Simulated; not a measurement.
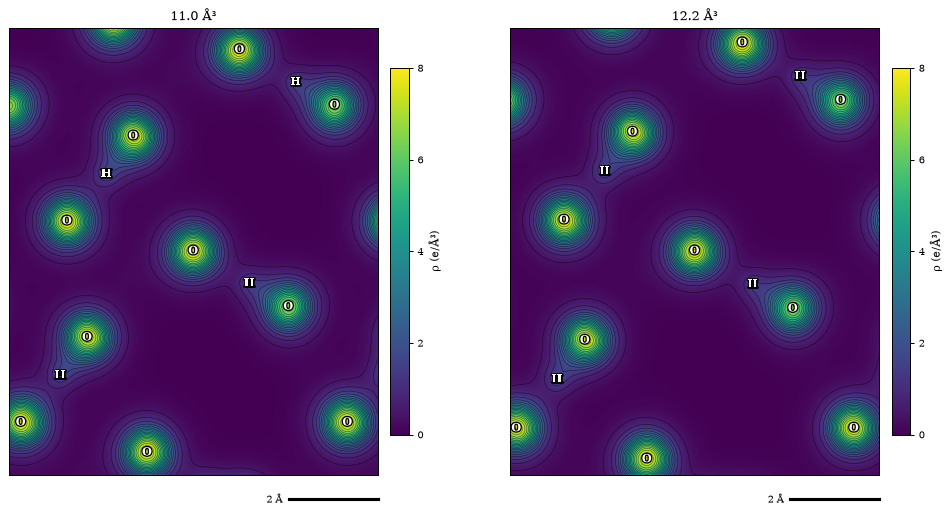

ScHO₂. The valence electron density of cells scaled evenly to different volumes (given per atom above each panel), on the (111) plane of each (indices in the axes of the cell below), at one length scale and on one colour scale.

A structure from a database of computed crystals, not necessarily the ambient phase.

Method: Kohn-Sham DFT of a periodic cell, PBE, built-in PAW.

The largest cell:

```yaml
crystal:
  lattice:
    - [3.46863, 0.00000, 0.00000]
    - [0.61458, 3.88506, 0.00000]
    - [1.06458, 0.35018, 7.22619]
  atoms:
    - { symbol: Sc, position: [0.43456, 0.80680, 0.30637] }
    - { symbol: Sc, position: [0.58882, 0.18784, 0.68356] }
    - { symbol: O, position: [0.95756, 0.84786, 0.16332] }
    - { symbol: O, position: [0.05860, 0.15934, 0.84116] }
    - { symbol: O, position: [0.70577, 0.70492, 0.57230] }
    - { symbol: O, position: [0.28446, 0.29204, 0.43124] }
    - { symbol: H, position: [0.01992, 0.03081, 0.97563] }
    - { symbol: H, position: [0.02857, 0.47248, 0.48693] }
```

| volume (Å³/atom) | O–H contact in the plane (Å) | ρ at its midpoint (e/Å³) | pressure (GPa) | gap on the mesh (eV) | 
| --- | --- | --- | --- | --- |
| 11.02 | 1.039 | 3.301 | 6.0 | 4.63 | 
| 11.71 | 1.060 | ? | ? | ? | 
| 12.17 | 1.074 | 3.034 | −6.8 | 4.28 | 

Q: Estimate the missing row, and compare with the calculation.

A: Over the known rows ln ρ falls by 2.41 per Å of O–H distance (the line through the two), which gives 3.138 e/Å³ at 1.060 Å; the calculation gives 3.137 e/Å³. For the pressure, a straight line in volume between the neighbouring rows gives −1.7 GPa; the calculation gives −2.4, lower because pressure rises ever faster on compression. For the gap on the mesh, a straight line in volume between the neighbouring rows gives 4.42 eV; the calculation gives 4.42.

Time and hardware: 3 timed runs behind this (PBE single point; inputs of 8 atoms) took 7.8 to 8.8 s of wall time each, on 4 threads of Arm Neoverse V2. Launch command: `dft run input.yaml --threads 4 --pin off --max-ram 10240MiB --backend cpu --events-out ev --progress --plain --runs-dir out`. The hosts were shared, so the times are rough. The program was a development build.
